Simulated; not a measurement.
Here is a crystal structure:

```cif
data_structure
_symmetry_space_group_name_H-M 'P 1'
_symmetry_Int_Tables_number 1
_cell_length_a 3.6150
_cell_length_b 3.6150
_cell_length_c 3.5789
_cell_angle_alpha 90.000
_cell_angle_beta 90.000
_cell_angle_gamma 90.000
_cell_volume 46.77
loop_
_atom_site_label
_atom_site_type_symbol
_atom_site_fract_x
_atom_site_fract_y
_atom_site_fract_z
_atom_site_occupancy
N1 N 0.75000 0.25000 0.25000 1
N2 N 0.25000 0.75000 0.25000 1
N3 N 0.25000 0.25000 0.75000 1
B1 B 0.00000 0.00000 0.00000 1
N4 N 0.75000 0.75000 0.75000 1
B2 B 0.50000 0.50000 0.00000 1
B3 B 0.50000 0.00000 0.50000 1
B4 B 0.00000 0.50000 0.50000 1
```

Q: What does this file describe?

A: It has the composition BN. Strictly the space group is I-4m2 (No. 119, within 0.01 Å). It is a distorted form of a face-centred cubic structure, space group F-43m (No. 216) within 0.25 Å: zinc blende (sphalerite type). Atoms per cell: 8 (4 B, 4 N). The polyhedra are BN4 tetrahedra; they share corners. N is coordinated by four B in a tetrahedral arrangement at 1.56 Å. Each B has four N in a tetrahedral arrangement at 1.56 Å. The bonds build a three-dimensional framework.

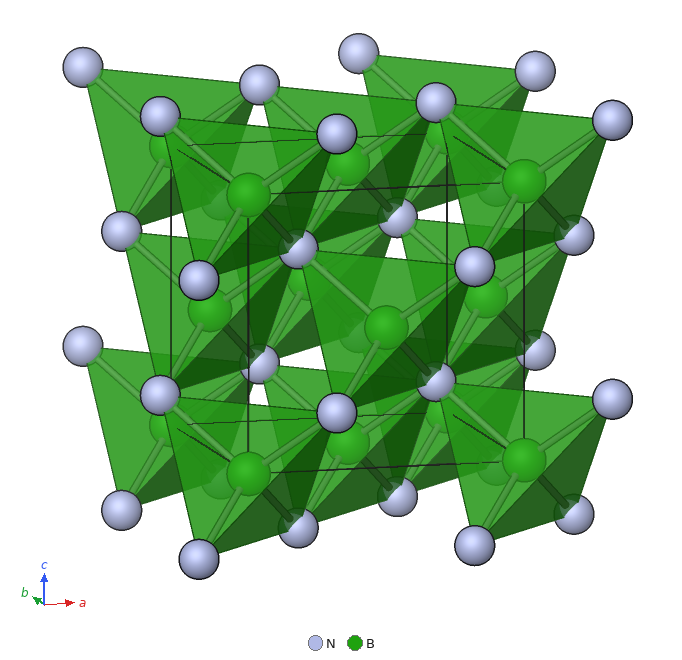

The image is a polyhedral drawing of a crystal, viewed slightly off an axis. The drawn cell (a repeat of the simulation cell) is drawn as a box. Some atoms of the next cells are drawn as well. Colours: boron green, nitrogen light blue.

The model was built from a structure as deposited in the Crystallography Open Database. The cell was then strained or its atoms displaced on purpose. A calculation with the program used it as input.

At this level of theory the cell isn't at rest (stretched, at -7 GPa), so its distances can differ from those at equilibrium, the more so the softer the solid.

Cost: the run behind this (2 atoms in its input) took 1.9 s on one thread of Intel Xeon Platinum 8488C (Sapphire Rapids), with a peak memory of 0.35 GiB. Launch command: `dft run input.yaml --threads 1 --pin off --max-ram 3072MiB --backend cpu --events-out ev --progress --plain --runs-dir out`. The host was shared, and the program was a development build.
